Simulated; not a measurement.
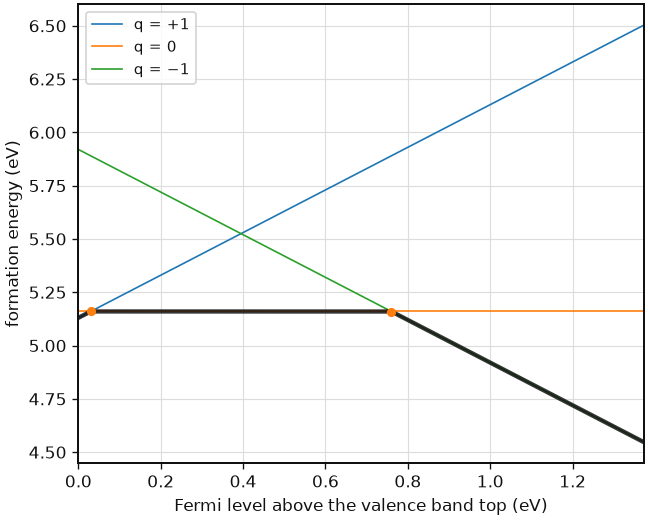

Plotted: formation energy of each charge state against the Fermi level for substitution (removed Si, added Cu) in SiC. The thick line follows the lowest charge state; the axis spans the host's computed gap.

Cell as given: a = 3.097 Å, b = 3.097 Å, c = 3.097 Å, α = 60.00°, β = 60.00°, γ = 60.00°; 2 atoms.

Method: charge states of a point defect in a periodic supercell, each relaxed, energies over the elements' standard states with the Fermi level at the host's valence band top, point-charge and potential alignment terms added, no band filling term, levels over that top; plane waves with PAW datasets; energies extrapolated to zero smearing. Level: PBE, allowed.

| setting | value |
| --- | --- |
| host atoms in supercell | 32 |
| wave cutoff | 420 eV |
| k mesh | 2×2×2 |
| occupations | Gaussian |
| smearing width | 0.01 eV |
| k shift | (0.5, 0.5, 0.5) (mesh steps) |
| start displacement | 0 Å |
| defect kind | substitution |
| removed element | Si |
| added element | Cu |
| defect place | (0.25, 0.25, 0.25) (fraction of the host cell vector) |
| host gap | 1.373 eV |
| static dielectric xx yy zz | (10.39, 10.39, 10.39) |

**At which Fermi levels does the stable charge change?**

The stable charge changes at 0.03 eV (+1/0) and 0.76 eV (0/−1) above the valence band top.

**Which charge is stable in p-type, intrinsic and n-type conditions?**

Of the charges run, the lowest is +1 at the valence band top, 0 at mid-gap and −1 at the conduction band bottom, 1.37 eV higher.

Limits of the calculation: a crossing between the sampled k points may be missed; charged cell in a neutralising background; coarse k mesh; fractional moment from partly filled bands; narrow smearing for a metal; potential alignment in doubt; small supercell; symmetry that the supercell leaves at the site kept.

The computed values:

| charge | formation energy with the Fermi level at the valence band top (eV) |
| --- | --- |
| +1 | 5.13 |
| 0 | 5.16 |
| −1 | 5.92 |

Wall-clock times with 32 atoms in the input: PBE single point, 2.5 s on 4 threads of Arm Neoverse V1; PBE relaxation (3 runs), 64 s to 1.7 min each on 4 threads of Arm Neoverse N1. Launch command: `dft run input.yaml --threads 4 --pin off --max-ram 6144MiB --backend cpu --events-out ev --progress --plain --runs-dir out`. This isn't a like-for-like benchmark. The machines were shared with other jobs. The program was a development build.
